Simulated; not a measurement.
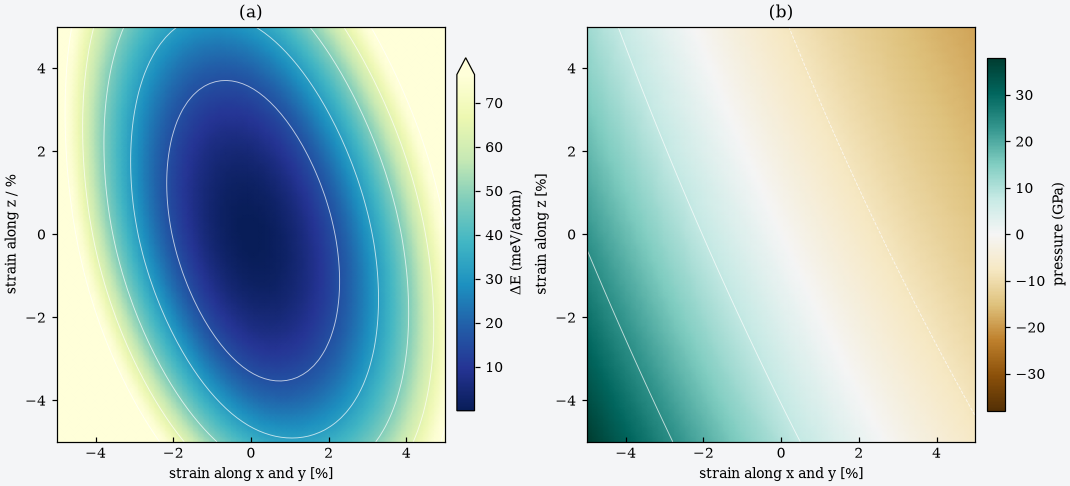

BaTiO3 (R3m, No. 160; 5 atoms in the cell). The cell is strained homogeneously, by one strain along x and y and another along z, with fractional coordinates fixed (x along [1 0 0], z along [0 0 1] of the conventional cell). First axis: strain along x and y. Second axis: strain along z. Grid: 5 × 5 points. Points are written as (first, second). All energies are given in meV/atom relative to the lowest grid point. Computed with an electronic-structure code, DFT r2SCAN+U, scalar-relativistic, plane waves, PAW. Settings: cutoff 500 eV, k-mesh 6×6×6, gaussian smearing 0.05 eV, U_eff Ti 4 eV, no spin polarisation.

Panel (a) is the energy; panel (b) is the computed pressure, in GPa.

The picture shows a smooth colour map with a few white contour lines, one colour for all values above the top of the scale. Between grid points the surface is interpolated.

How does the pressure vary over the map, and what is it at the lowest grid point?

Answer. It runs from −18.6 GPa at (5.0 %, 5.0 %) to 38.0 GPa at (−5.0 %, −5.0 %). At the lowest grid point, (0.0 %, 0.0 %), it is 0.0 GPa.

| strain along z ↓, strain along x and y → | −5.0 | −2.5 | 0.0 | 2.5 | 5.0 |
| --- | --- | --- | --- | --- | --- |
| 5.0 | 11.8 | 0.9 | −7.4 | −13.8 | −18.6 |
| 2.5 | 17.0 | 5.2 | −4.0 | −11.1 | −16.4 |
| 0.0 | 23.0 | 10.1 | 0.0 | −7.8 | −13.8 |
| −2.5 | 30.0 | 15.8 | 4.7 | −4.0 | −10.7 |
| −5.0 | 38.0 | 22.4 | 10.1 | 0.5 | −7.0 |
